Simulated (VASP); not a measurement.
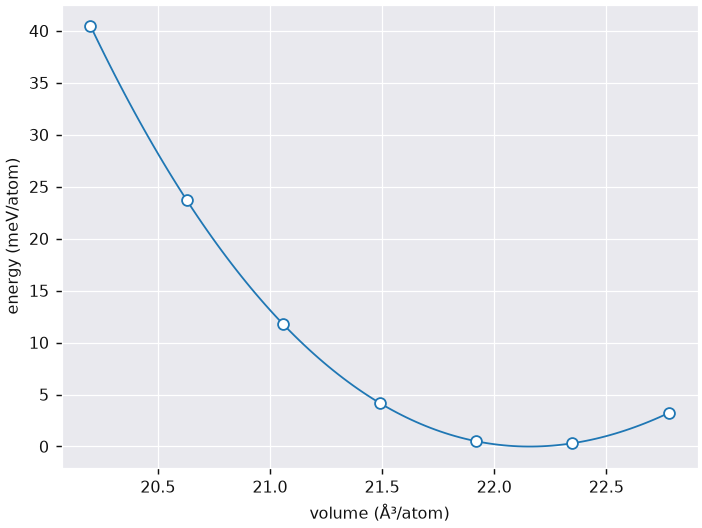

Plotted: energy against volume for GaAgS₂, space group Cc (No. 9).

Structure:
```xyz
8
Lattice="4.0664 -4.0671 0.0000 4.0664 4.0671 0.0000 -4.0592 0.0000 5.1972" Properties=species:S:1:pos:R:3 pbc="T T T"
Ag    1.9734    3.0669    2.6300
Ag    4.0030   -3.0669    0.0314
Ga    1.9626   -1.0146    2.6312
Ga    3.9923    1.0146    0.0326
S     5.8726    1.1819    1.3245
S     0.0916   -0.8669    3.9387
S     3.8430   -1.1819    3.9232
S     2.1212    0.8669    1.3400
```

Calculation (VASP 6.6.1): plane-wave DFT, no spin polarisation; energies at scaled volumes of the given cell, shape and fractions fixed, counted from the fit's minimum, third-order Birch-Murnaghan fit. Level: PBE.

- k mesh: 5×5×5
- occupations: Fermi–Dirac
- smearing width: 0.05 eV
- potentials: VASP PAW PBE potentials, recommended
- wave cutoff: 520 eV

From this curve and the settings, what does the calculation give for the pressure at the same points?

The pressure falls from 7.18 GPa at volume 20.20 Å³/atom to −1.66 GPa at 22.78 Å³/atom, and changes sign near 22.15 Å³/atom.

```csv
volume (Å³/atom),pressure (GPa)
20.20,7.18
20.63,5.26
21.06,3.55
21.49,2.02
21.92,0.65
22.35,-0.57
22.78,-1.66
```

Caveats: the atomic fractions, and in a volume scan the shape, are frozen while scaling, which makes layered, chain and framework solids too stiff.

Wall time of the runs with 8 atoms in the input: PBE single point, 4.5 min; PBE equation of state (7 runs), 4 to 31 min each. They ran on one MPI rank of Intel Xeon Platinum 8488C (Sapphire Rapids). Launch command: `mpirun -np 1 vasp_std > vasp.out`. This isn't a like-for-like benchmark. The hosts were shared, so the times are rough.
